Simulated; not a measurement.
Start from this file.

```
Li Cu P
1.0
     4.02319    0.00000    0.00000
    -2.01159    3.48418    0.00000
     0.00000    0.00000    7.75391
Li Cu P
4 2 2
Direct
  0.66667 0.33333 0.58453
  0.33333 0.66667 0.08453
  0.66667 0.33333 0.91547
  0.33333 0.66667 0.41547
  0.00000 0.00000 0.25000
  0.00000 0.00000 0.75000
  0.66667 0.33333 0.25000
  0.33333 0.66667 0.75000
```

### What crystal do these data define?

It has the composition Li2CuP. The structure has P6_3/mmc (No. 194) symmetry and a primitive hexagonal lattice. Content of the cell: 4 Li, 2 Cu, 2 P (Z = 2). Around each Cu lie six Li and three P (2.65 Å to Li, 2.32 Å to P). The P atoms are each bonded to eight Li and three Cu (2.59 to 2.65 Å to Li, 2.32 Å to Cu). With all bonds counted the structure is a three-dimensional framework. Leaving out the bonds to Li, what remains is CuP layers parallel to (001).

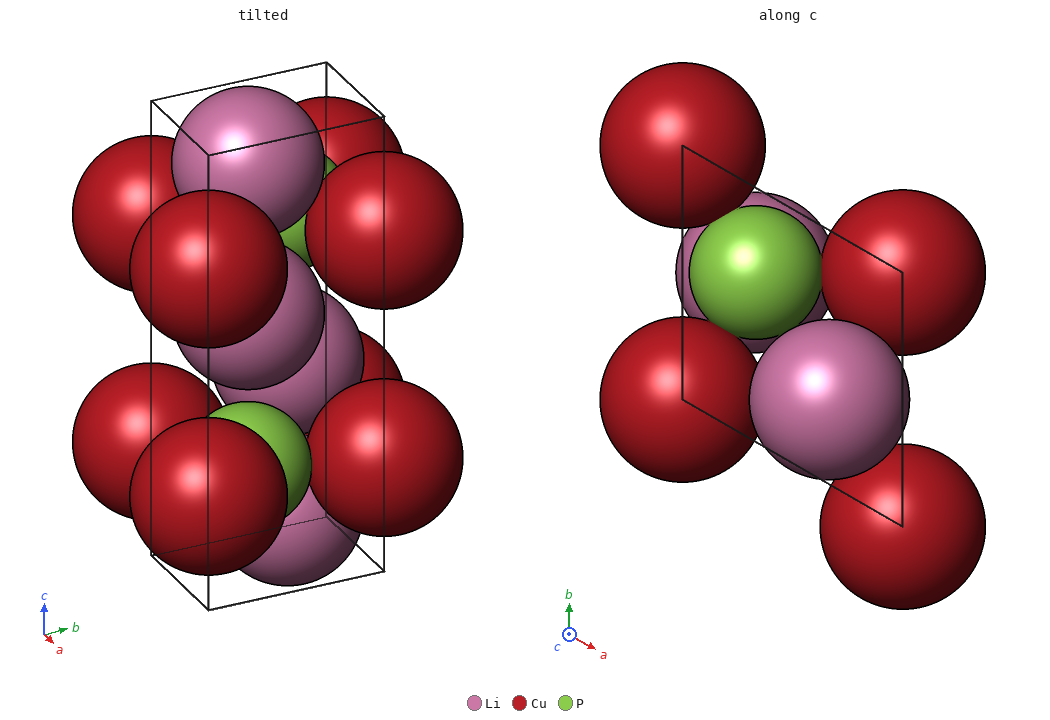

The structure above is drawn in space-filling style and viewed slightly off an axis and along the c axis. One conventional unit cell is framed, with atoms on its boundary repeated. Colours: lithium pink, copper red, phosphorus green.

The structure comes from a measured structure from the Crystallography Open Database. The structure drawn was relaxed with DFT, PBE, plane waves, PAW.

The PBE relaxation behind this (8 atoms in its input) took 13 s of wall time on 2 threads of AMD EPYC 7R13 (Zen 3). The command was `dft run input.yaml --threads 2 --pin off --max-ram 29491MiB --backend cpu --events-out ev --progress --plain --runs-dir out`. The host was shared, and the program was a development build.
